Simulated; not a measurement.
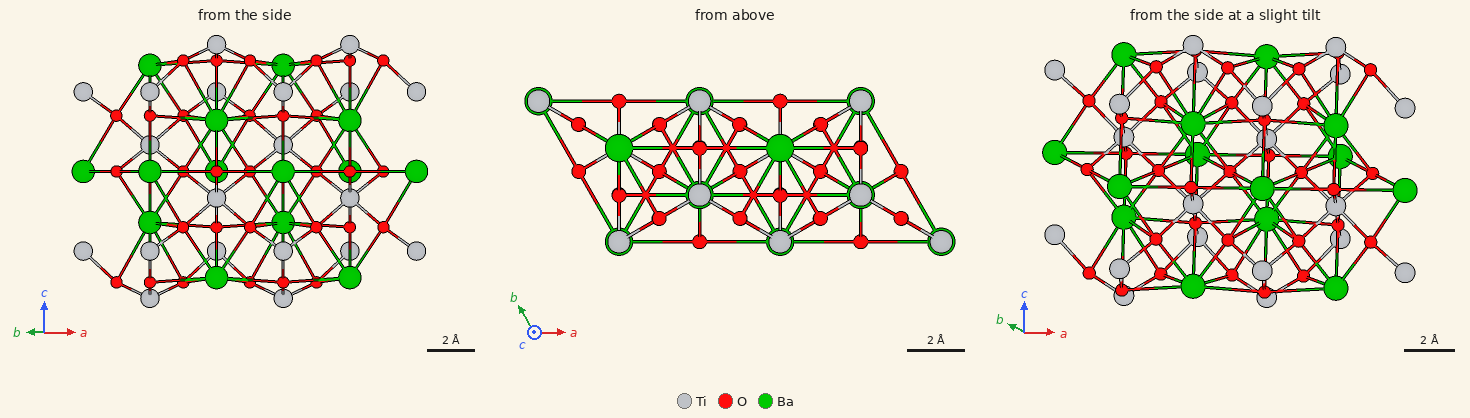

A ball-and-stick picture of a periodic slab, seen from the side, from above and from the side at a slight tilt. The surface normal points up in side views; the vacuum is left out. 2×1 cells are drawn in the plane, with atoms at the edges repeated.

The cell holds 5 Ba, 6 Ti, 15 O. The slab was cut from bulk BaTiO3 (R3m).

Question: Are the two faces alike, and what ends them?

Answer: The top face ends in Ti, the bottom face in Ti. The two faces are alike.

Question: What is the thickness of the slab?

Answer: About 11 Å from the lowest to the highest atom.

Question: State the number of planes and their content from above.

Answer: Eleven planes: Ti / BaO3 / Ti / BaO3 / Ti / BaO3 / Ti / BaO3 / Ti / BaO3 / Ti.

Question: On which plane does the slab lie?

Answer: (0 2 1).

It goes back to a structure based on an entry of the Crystallography Open Database, from which, or from its relaxed cell, a slab was cut. The atoms were relaxed in a fixed cell with DFT PBE, scalar-relativistic, plane waves, PAW.

The PBE relaxation behind this (26 atoms in its input) took 8.9 min on 4 threads of Arm Neoverse V1, with a peak memory of 2.6 GiB. Launch command: `dft run input.yaml --threads 4 --pin off --max-ram 10240MiB --backend cpu --events-out ev --progress --plain --runs-dir out`. The host was shared, so the time is rough. The program was a development build.
